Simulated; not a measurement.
## HfS: molecular dynamics (part 2 of 3)

Continued. System: HfS (18 atoms in the cell). Method: DFT PBE, scalar-relativistic, plane waves, PAW, no spin polarisation; cutoff 420 eV, 2×2×2 k-mesh, Fermi–Dirac smearing of 0.0689 eV. The structure derives from a Materials Project entry. Some settings of this run were made unusual or wrong on purpose.

Geometry of the input (Å; fractional positions):
```
5.1114  2.9511  3.4519
-5.1114  2.9511  3.4519
0.0000  -5.9022  3.4519
Hf 1.0000  0.6667  0.3333
Hf 1.0000  0.0000  0.0000
Hf 0.3333  0.3333  0.3333
Hf -0.0000  0.3333  0.6667
Hf 0.3333  0.6667  0.0000
Hf 0.6667  -0.0000  0.3333
Hf 0.3333  -0.0000  0.6667
Hf 0.6667  0.3333  0.0000
Hf 0.6667  0.6667  0.6667
S  0.3889  0.3889  0.7222
S  0.3889  0.7222  0.3889
S  0.7222  0.0556  0.7222
S  0.3889  0.0556  0.0556
S  0.7222  0.3889  0.3889
S  0.0556  0.7222  0.7222
S  0.7222  0.7222  0.0556
S  0.0556  0.0556  0.3889
S  0.0556  0.3889  0.0556
```

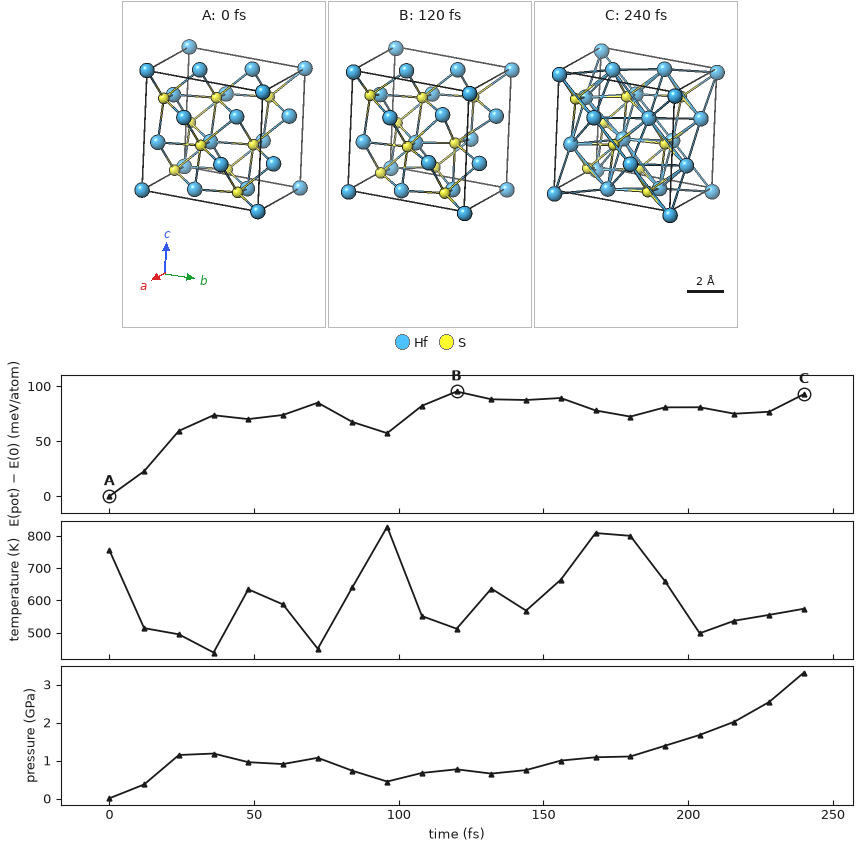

Frames of the molecular dynamics (ball-and-stick, simulation cell, seen slightly off an axis) above the curves, on which the letters mark them. The trajectory kept here has 21 frames over 240 fs. The temperature starts at 756 K, ranges from 439 to 828 K and averages 620 K over the second half. The potential energy ends 92.8 meV/atom above its first value. The conserved quantity stays within 5 meV/atom. With the common drift removed, the root-mean-square displacement is 0.12 Å, and Hf2 has moved furthest (0.23 Å).

```
SCF converged after 3 iterations
Free energy (F): -149635.943439 eV
Harris-Foulkes:  -149635.943439 eV  (|F-HF|=2.68e-9)
Internal energy: -149635.937344 eV  (E = F + TS)
E sigma→0 (E₀):  -149635.940392 eV
Entropy (-TS):   -0.006095 eV (-0.339 meV/atom)
Fermi energy:    18.342524 eV
--- Per-component energies (eV) ---
  E_band       = 285.341825
  E_kinetic    = 4811.329980
  E_local      = -51561.893719  (includes V_loc(G=0)·N_el)
  E_nonlocal   = -10949.218167
  E_hartree    = 24206.147818
  E_xc         = -3590.590945
  E_vxc        = -3207.233705  (∫ρ·V_xc dr)
  E_paw        = -67744.749857  (= ΣΔE_a)
  E_vpaw       = 12780.052738  (= ΣTr[D̂ρ^β])
  E_aug_tail   = 0.000003  (compensation charges beyond the density's cutoff)
  E_ewald      = -44806.962456
  E_smearing   = -0.006095  (= −TS)
  E_closure    = 0.000000  (closes the sum)
  Σ components = -149635.943439   (vs F -149635.943439, Δ=0.00e0)
--- Forces (eV/Å), atoms counted from 1 ---
  atom   1  Hf    -1.92078852    -0.08400876     0.84275600
  atom   2  Hf     0.47735800    -2.03213284     2.16839126
  atom   3  Hf     1.20394473     1.81602718     0.26604376
  atom   4  Hf    -1.77912832    -0.37349998     0.29959738
  atom   5  Hf     0.10936896     0.15253264    -0.16786193
  atom   6  Hf     1.20856521    -1.36676567     0.47307506
  atom   7  Hf     0.13427303    -1.70674542     0.85752167
  atom   8  Hf     0.99556189    -0.45605054    -1.09535296
  atom   9  Hf    -0.13688996    -1.52838896    -0.19477094
  atom  10  S     -0.86385847     0.43617319     0.75812184
  atom  11  S      0.34082558     1.02043534     0.02157776
  atom  12  S     -0.66610953     0.58113038    -0.06377883
  atom  13  S     -0.88309085     0.84379363    -1.77800500
  atom  14  S      0.57514873     0.06258754    -0.28972789
  atom  15  S      1.38029401     0.68775715    -0.06489561
  atom  16  S     -1.53547659     0.87993026     0.16772228
  atom  17  S      0.94379745     0.26270189    -0.86689527
  atom  18  S      0.41619914     0.80451730    -1.33347188
  max |Σ_I F_I| component: 4.67e-5 eV/Å
--- Stress (GPa, compression-positive) ---
        3.502638      -0.147657      -0.162990
       -0.147657       0.873915      -0.747909
       -0.162990      -0.747910       4.190150
  P = ⅓ Tr σ = 2.8556 GPa (28.556 kbar)
--- MD trajectory: 20 steps, t = 0.0 → 240.0 fs ---
  final state: T = 574.2 K   F+E_penalty+E_count = -149635.94359300 eV   E_kin = 1.335880 eV
  conserved energy: peak-to-peak 9.071e-2 eV (5.040e-3 eV/atom) over 240.0 fs
  cell: V = 310.3749 Å³ at the end; means of 21 rows, the approach among them: V = 313.5288 Å³, P_inst = 1.1342 GPa
  mean static stress (GPa): xx 0.3515  yy 0.2458  zz 1.3661  yz 0.1776  xz -0.1379  xy -0.1682
  the result is of one more SCF, on plane waves selected at the last cell: its energy does not rank with the rows'
```

## Trajectory as extended XYZ (Å, eV, eV/Å), 21 frames, from step=0 to step=20
```
18
Lattice="5.1114 2.9511 3.4519 -5.1114 2.9511 3.4519 0.0000 -5.9022 3.4519" Properties=species:S:1:pos:R:3:forces:R:3 step=0 time_fs=0.0 energy=-149637.61443 temperature=755.6 pressure_GPa=0.01
Hf    1.7038    2.9511    6.9039    0.0000   0.0000  -0.0391
Hf    5.1114    2.9511    3.4519    0.0000   0.0000  -0.0391
Hf    0.0000    0.0000    3.4519    0.0000   0.0000  -0.0391
Hf   -1.7038   -2.9511    3.4519    0.0000   0.0000  -0.0390
Hf   -1.7038    2.9511    3.4519    0.0000   0.0000  -0.0391
Hf    3.4076    0.0000    3.4519    0.0000   0.0000  -0.0391
Hf    1.7038   -2.9511    3.4519    0.0000   0.0000  -0.0390
Hf    1.7038    2.9511    3.4519    0.0000   0.0000  -0.0391
Hf    0.0000    0.0000    6.9039    0.0000   0.0000  -0.0391
S     0.0000   -1.9674    5.1779    0.0000   0.0000   0.0391
S    -1.7038    0.9837    5.1779    0.0000   0.0000   0.0391
S     3.4076   -1.9674    5.1779    0.0000   0.0000   0.0391
S     1.7038    0.9837    1.7260    0.0000   0.0000   0.0391
S     1.7038    0.9837    5.1779    0.0000   0.0000   0.0391
S    -3.4076   -1.9674    5.1779    0.0000   0.0000   0.0391
S     0.0000    3.9348    5.1779    0.0000   0.0000   0.0391
S     0.0000   -1.9674    1.7260    0.0000   0.0000   0.0391
S    -1.7038    0.9837    1.7260    0.0000   0.0000   0.0391
18
Lattice="5.1123 2.9516 3.4525 -5.1123 2.9516 3.4525 0.0000 -5.9032 3.4525" Properties=species:S:1:pos:R:3:forces:R:3 step=1 time_fs=12.0 energy=-149637.20455 temperature=514.2 pressure_GPa=0.37
Hf    1.7278    2.9574    6.8893   -0.0053  -0.2306  -0.1190
Hf    5.1028    2.9412    3.4665    0.5121   0.1892  -0.3949
Hf   -0.0110    0.0500    3.4925    0.2984  -0.6837  -1.0136
Hf   -1.7355   -2.9675    3.4651    1.0205  -0.1436  -0.9586
Hf   -1.6948    2.9309    3.4703    0.2544   0.5134  -0.4094
Hf    3.3927    0.0102    3.4012    0.1642  -0.1226   0.5079
Hf    1.7265   -2.9337    3.4636   -0.1366  -0.1518  -0.7851
Hf    1.6977    2.9499    3.4188    0.0953   0.0260   0.5769
Hf    0.0156    0.0070    6.9393   -0.1010  -0.1557  -0.7260
S     0.0390   -1.9635    5.1592   -0.5189   0.1052   0.1581
S    -1.7089    0.9945    5.1307    0.0028  -0.0795   0.7161
S     3.4082   -2.0305    5.1748    0.1567   0.8376  -0.0102
S     1.7023    1.0461    1.6724   -0.0322  -0.7366   0.3971
S     1.6775    0.9729    5.1498    0.4531   0.1984   0.2801
S    -3.3166   -2.0129    5.0874   -0.9585   0.6791   1.2601
S     0.0583    3.9761    5.2141   -0.4678  -0.4837  -0.4412
S     0.0233   -1.9950    1.6692   -0.3383   0.1509   0.6185
S    -1.6648    0.9684    1.6915   -0.3987   0.0879   0.3433
18
Lattice="5.1147 2.9530 3.4541 -5.1147 2.9530 3.4541 0.0000 -5.9059 3.4541" Properties=species:S:1:pos:R:3:forces:R:3 step=2 time_fs=24.0 energy=-149636.54423 temperature=494.9 pressure_GPa=1.15
Hf    1.7495    2.9624    6.8672   -0.0404  -0.1673   0.0420
Hf    5.1245    2.9473    3.4689    0.5402   0.1887  -0.7021
Hf   -0.0124    0.0876    3.5319    0.5819  -1.1033  -1.9501
Hf   -1.7383   -2.9953    3.4684    1.4307   0.0451  -1.5429
Hf   -1.6712    2.9138    3.4859    0.1619   1.0377  -0.9169
Hf    3.3824    0.0130    3.3764    0.2248  -0.0352   0.6509
Hf    1.7470   -2.9230    3.4508   -0.3715  -0.0329  -1.1020
Hf    1.6841    2.9716    3.3828    0.4370  -0.2196   1.0401
Hf    0.0118    0.0228    6.9609    0.1213  -0.3525  -1.3449
S     0.0598   -1.9341    5.1520   -0.7522  -0.0912   0.0555
S    -1.6774    1.0083    5.0982   -0.5475  -0.1994   1.2810
S     3.4351   -2.0978    5.1554   -0.1359   1.5798   0.2532
S     1.7111    1.0780    1.6181    0.0093  -1.0309   0.8310
S     1.6446    0.9885    5.1594    1.0342   0.2312   0.1768
S    -3.2972   -2.0386    5.0324   -1.0245   1.1195   1.9220
S     0.0951    4.0099    5.2013   -0.6860  -0.8515  -0.3382
S     0.0117   -1.9880    1.6004   -0.1900  -0.0892   1.1267
S    -1.6169    0.9766    1.6700   -0.7934  -0.0290   0.5178
18
Lattice="5.1178 2.9547 3.4562 -5.1178 2.9547 3.4562 0.0000 -5.9095 3.4562" Properties=species:S:1:pos:R:3:forces:R:3 step=3 time_fs=36.0 energy=-149636.28792 temperature=438.6 pressure_GPa=1.19
Hf    1.7664    2.9541    6.8494   -0.1989   0.1771   0.1548
Hf    5.1441    2.9672    3.4729    0.6014  -0.1944  -1.0785
Hf    0.0013    0.1154    3.5463    0.5070  -1.3919  -2.1861
Hf   -1.7007   -3.0402    3.4673    0.6835   0.9992  -1.0792
Hf   -1.6479    2.9139    3.5016   -0.0635   1.1989  -1.4597
Hf    3.3679    0.0177    3.3588    0.3896  -0.0534   0.8467
Hf    1.7537   -2.9216    3.4309   -0.4101  -0.0361  -0.6842
Hf    1.6612    2.9968    3.3592    1.1417  -0.5039   1.2612
Hf    0.0004    0.0251    6.9807    0.5944  -0.2780  -1.9287
S     0.0977   -1.8849    5.1733   -1.1364  -0.4662  -0.3737
S    -1.6706    1.0255    5.0939   -0.7003  -0.4665   1.3798
S     3.4932   -2.0937    5.1338   -1.0748   1.5992   0.6265
S     1.7235    1.0492    1.6179   -0.0071  -0.4240   0.7573
S     1.6344    0.9919    5.1663    1.3232   0.3335   0.2474
S    -3.3479   -1.9993    5.0582    0.0316   0.5175   1.2992
S     0.0752    4.0123    5.1648   -0.3445  -0.8545   0.2037
S    -0.0182   -1.9875    1.5673    0.1752  -0.1992   1.2246
S    -1.5471    0.9789    1.6587   -1.5120   0.0428   0.7888
18
Lattice="5.1205 2.9563 3.4581 -5.1205 2.9563 3.4581 0.0000 -5.9127 3.4581" Properties=species:S:1:pos:R:3:forces:R:3 step=4 time_fs=48.0 energy=-149636.35149 temperature=634.3 pressure_GPa=0.96
Hf    1.7771    2.9428    6.8307   -0.3454   0.3459   0.5278
Hf    5.1539    2.9792    3.4805    0.2941  -0.6668  -1.3330
Hf    0.0180    0.1434    3.5319    0.2843  -1.6840  -1.5188
Hf   -1.6613   -3.0658    3.4695   -0.0384   1.6165  -0.5087
Hf   -1.6351    2.9181    3.4934   -0.4356   0.9438  -1.4206
Hf    3.3560    0.0098    3.3350    0.7134   0.1249   1.3615
Hf    1.7427   -2.9227    3.4066   -0.3189  -0.0861   0.2863
Hf    1.6419    3.0270    3.3720    1.5262  -0.8409   0.8704
Hf    0.0009    0.0095    6.9995    0.6174   0.1978  -1.9266
S     0.0880   -1.8604    5.1879   -1.0095  -0.6415  -0.6145
S    -1.6977    1.0168    5.1205   -0.2658  -0.4712   0.8646
S     3.5081   -1.9906    5.1186   -1.3021   0.5843   0.6107
S     1.7005    0.9618    1.6552    0.2440   0.7842   0.3828
S     1.6498    1.0056    5.1839    1.1531   0.0971   0.1347
S    -3.4114   -1.9466    5.1726    0.7916  -0.2270   0.0018
S     0.0292    3.9913    5.1355    0.0509  -0.5246   0.7799
S     0.0056   -2.0136    1.5935   -0.0475   0.0787   0.7538
S    -1.5187    0.9574    1.6685   -1.9118   0.3690   0.7479
18
Lattice="5.1222 2.9573 3.4592 -5.1222 2.9573 3.4592 0.0000 -5.9146 3.4592" Properties=species:S:1:pos:R:3:forces:R:3 step=5 time_fs=60.0 energy=-149636.28366 temperature=587.5 pressure_GPa=0.91
Hf    1.7710    2.9187    6.8161   -0.3345   0.8743   1.3140
Hf    5.1737    2.9901    3.4906   -0.4742  -0.7703  -1.0408
Hf    0.0351    0.1518    3.4949   -0.0557  -1.7423  -0.3628
Hf   -1.6446   -3.0643    3.4682   -0.3838   1.7347  -0.1596
Hf   -1.6363    2.9235    3.4694   -0.7380   0.5902  -0.8530
Hf    3.3512   -0.0209    3.3184    1.0947   0.6610   1.7816
Hf    1.7327   -2.9270    3.3774   -0.2230   0.1972   1.4671
Hf    1.6312    3.0567    3.3993    1.4600  -1.0518   0.2196
Hf    0.0016   -0.0176    7.0075    0.3941   0.7583  -1.6209
S     0.0266   -1.8901    5.1682   -0.3455  -0.3403  -0.3514
S    -1.7115    0.9916    5.1668    0.2287  -0.3550   0.0170
S     3.4664   -1.8808    5.1133   -0.7283  -0.7547   0.4151
S     1.6818    0.9028    1.7278    0.4553   1.5164  -0.4241
S     1.7100    1.0560    5.2224    0.3507  -0.9654  -0.5787
S    -3.4592   -1.8934    5.2863    1.0664  -1.0746  -1.2509
S     0.0095    3.9644    5.1379    0.0244  -0.1265   0.9880
S     0.0665   -2.0146    1.6462   -0.6669   0.2931   0.1704
S    -1.5894    0.9344    1.6945   -1.1245   0.5557   0.2695
18
Lattice="5.1226 2.9575 3.4595 -5.1226 2.9575 3.4595 0.0000 -5.9151 3.4595" Properties=species:S:1:pos:R:3:forces:R:3 step=6 time_fs=72.0 energy=-149636.08288 temperature=450.2 pressure_GPa=1.07
Hf    1.7409    2.9019    6.8150   -0.1144   0.9825   1.7377
Hf    5.1869    3.0132    3.4977   -0.8575  -0.7262  -0.4203
Hf    0.0518    0.1495    3.4524   -0.6734  -1.7146   0.5108
Hf   -1.6337   -3.0586    3.4650   -0.6124   1.8109   0.0166
Hf   -1.6396    2.9406    3.4460   -0.8022   0.4056  -0.0909
Hf    3.3602   -0.0502    3.3213    1.3776   1.0128   1.8561
Hf    1.7503   -2.9286    3.3748   -0.4653   0.3657   1.9859
Hf    1.6340    3.0622    3.4113    1.1722  -0.9324   0.0224
Hf   -0.0077   -0.0439    6.9955    0.3457   0.9380  -1.1406
S    -0.0269   -1.9261    5.1419    0.3441   0.0623   0.0106
S    -1.7208    0.9684    5.1994    0.6071  -0.2040  -0.6598
S     3.4160   -1.8144    5.1264   -0.1029  -1.7826   0.2662
S     1.7061    0.9165    1.8176    0.2615   1.5942  -1.5694
S     1.8000    1.0545    5.2273   -0.4816  -1.1555  -0.7599
S    -3.4784   -1.8680    5.3348    1.0459  -1.4844  -1.8474
S     0.0219    3.9365    5.1991   -0.2398   0.2929   0.3398
S     0.0899   -1.9905    1.6960   -0.7949   0.3568  -0.1541
S    -1.6876    0.9734    1.7289   -0.0097   0.1779  -0.1037
18
Lattice="5.1221 2.9572 3.4591 -5.1221 2.9572 3.4591 0.0000 -5.9145 3.4591" Properties=species:S:1:pos:R:3:forces:R:3 step=7 time_fs=84.0 energy=-149636.39882 temperature=641.2 pressure_GPa=0.73
Hf    1.6961    2.8980    6.8200    0.4529   0.4965   1.6343
Hf    5.1730    3.0349    3.4896   -0.7254  -0.6183  -0.2706
Hf    0.0531    0.1455    3.4139   -0.6036  -1.6367   0.7580
Hf   -1.6342   -3.0393    3.4687   -0.8231   1.2970  -0.2775
Hf   -1.6413    2.9568    3.4237   -0.6043   0.3631   0.5527
Hf    3.3757   -0.0660    3.3344    1.0466   1.2136   1.2336
Hf    1.7772   -2.9171    3.4037   -0.8299   0.0006   0.9635
Hf    1.6540    3.0598    3.4163    0.6842  -0.7034   0.1733
Hf   -0.0220   -0.0614    6.9759    0.5558   0.9046  -0.9000
S    -0.0504   -1.9660    5.1062    0.7810   0.5565   0.4275
S    -1.6771    0.9599    5.1810    0.1226  -0.0601  -0.5684
S     3.3626   -1.8469    5.1292    0.5997  -1.3462   0.4887
S     1.6994    1.0054    1.8082    0.6204   0.6709  -1.3341
S     1.8421    1.0075    5.1861   -0.8999  -0.4509  -0.2663
S    -3.4339   -1.8864    5.3198    0.4894  -1.0232  -1.5792
S     0.0530    3.9540    5.2603   -0.7246   0.2592  -0.4634
S     0.0796   -1.9609    1.7018   -0.5465   0.1246  -0.0568
S    -1.7407    0.9985    1.7674    0.4046  -0.0477  -0.5154
18
Lattice="5.1219 2.9571 3.4590 -5.1219 2.9571 3.4590 0.0000 -5.9142 3.4590" Properties=species:S:1:pos:R:3:forces:R:3 step=8 time_fs=96.0 energy=-149636.58199 temperature=828.1 pressure_GPa=0.45
Hf    1.6562    2.8880    6.8409    0.8636   0.4350   1.2337
Hf    5.1515    3.0545    3.4738   -0.4390  -0.4652  -0.2678
Hf    0.0311    0.1134    3.3765    0.3214  -1.2693   0.5986
Hf   -1.6589   -2.9954    3.4792   -0.7638   0.3296  -0.8120
Hf   -1.6535    2.9770    3.4128   -0.1756   0.0994   0.8735
Hf    3.3785   -0.0695    3.3445    0.6460   0.9951   0.8570
Hf    1.7820   -2.9037    3.4597   -0.9386  -0.2666  -1.1087
Hf    1.6828    3.0619    3.4232    0.0223  -0.6751   0.5006
Hf   -0.0197   -0.0727    6.9632    0.6924   0.9092  -0.8460
S    -0.0395   -1.9954    5.0916    0.6868   0.8819   0.6649
S    -1.5877    0.9530    5.1189   -1.0047   0.1884   0.2526
S     3.3352   -1.9728    5.1412    1.3273   0.4733   0.6835
S     1.6791    1.1103    1.7126    0.7098  -0.7706  -0.0194
S     1.8078    0.9978    5.1435   -0.6726  -0.3337   0.0339
S    -3.3455   -1.9200    5.2705   -0.5302  -0.2980  -0.9366
S     0.0428    4.0185    5.3081   -0.6413  -0.3926  -0.9865
S     0.0513   -1.9398    1.6754   -0.3389  -0.2122   0.2341
S    -1.7509    0.9672    1.8039    0.2353   0.3713  -0.9555
18
Lattice="5.1222 2.9573 3.4592 -5.1222 2.9573 3.4592 0.0000 -5.9146 3.4592" Properties=species:S:1:pos:R:3:forces:R:3 step=9 time_fs=108.0 energy=-149636.13354 temperature=551.6 pressure_GPa=0.67
Hf    1.6152    2.8744    6.8756    1.1959   0.8294   0.7417
Hf    5.1329    3.0734    3.4649   -0.1896  -0.4515  -0.1026
Hf    0.0074    0.0674    3.3485    1.1877  -0.8716   0.5391
Hf   -1.6810   -2.9561    3.4799   -0.4597  -0.2875  -0.9486
Hf   -1.6629    2.9975    3.4093   -0.0838  -0.1969   0.9244
Hf    3.3769   -0.0638    3.3449    0.3089   0.6627   0.8709
Hf    1.7665   -2.8915    3.5271   -0.8314  -0.1176  -2.8349
Hf    1.6929    3.0607    3.4371   -0.2903  -0.7006   0.6693
Hf   -0.0036   -0.0791    6.9536    0.5054   0.9952  -0.6597
S    -0.0189   -1.9886    5.1227    0.2741   0.7552   0.4424
S    -1.5170    0.9228    5.0666   -1.9793   0.7067   0.9893
S     3.3367   -2.0649    5.1819    1.6226   1.6508   0.4161
S     1.6922    1.1619    1.6406    0.3899  -1.8388   1.0278
S     1.7356    1.0324    5.1382   -0.1019  -0.7616  -0.0706
S    -3.3189   -1.9435    5.1900   -0.9516   0.0613   0.0908
S     0.0245    4.0602    5.3365   -0.4424  -0.8598  -1.2346
S    -0.0115   -1.9338    1.6551   -0.0038  -0.3894   0.3636
S    -1.7470    0.9338    1.8316   -0.1507   0.8141  -1.2242
```

Time and hardware: the PBE dynamics run behind this (18 atoms in its input) took 3.3 min of wall time on 4 threads of Arm Neoverse V1, with a peak memory of 1.4 GiB. Launch command: `dft run input.yaml --threads 4 --pin off --max-ram 5120MiB --backend cpu --events-out ev --progress --plain --runs-dir out`. The host was shared with other jobs. The program was a development build.
